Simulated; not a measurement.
System: zincblende ZnS, space group F-43m, 2 atoms in the primitive cell. The cell is scaled uniformly. Level of theory: r2SCAN, all-electron LAPW, no spin polarisation, no spin-orbit coupling, 9×9×9 k mesh, Fermi-Dirac smearing of 0.05 eV.

At a = 5.404 Å the lowest conduction level lies 2.67 eV (Γ) above the valence top at Γ.

How does this level move from a = 5.294 Å to a = 5.510 Å?

Γ falls by 0.55 eV. A straight line against ln V has a slope of −4.6 eV at Γ.

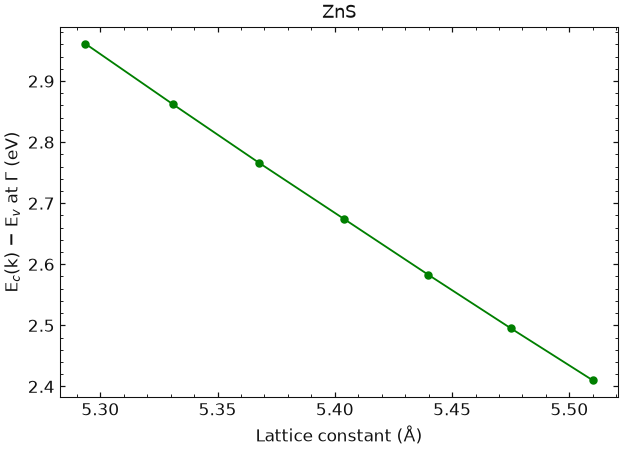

Lowest conduction level at Γ, counted from the valence-band top at Γ.

```csv
cell,Γ (eV),pressure (GPa)
a = 5.294 Å,2.96,4.8
a = 5.331 Å,2.86,2.8
a = 5.368 Å,2.77,1.0
a = 5.404 Å,2.67,−0.6
a = 5.440 Å,2.58,−2.0
a = 5.475 Å,2.49,−3.3
a = 5.510 Å,2.41,−4.5
```

LDA, GGA and most meta-GGA functionals understate gaps.

Time and hardware: 7 timed runs behind this (inputs of 2 atoms) needed 16 to 37 s of wall time each (median 31 s), on one thread of AMD EPYC 7R43 (Zen 3) or Intel Xeon at 2.5 GHz (Skylake/Cascade Lake). The hosts were shared, so the times are rough. The program was a development build.
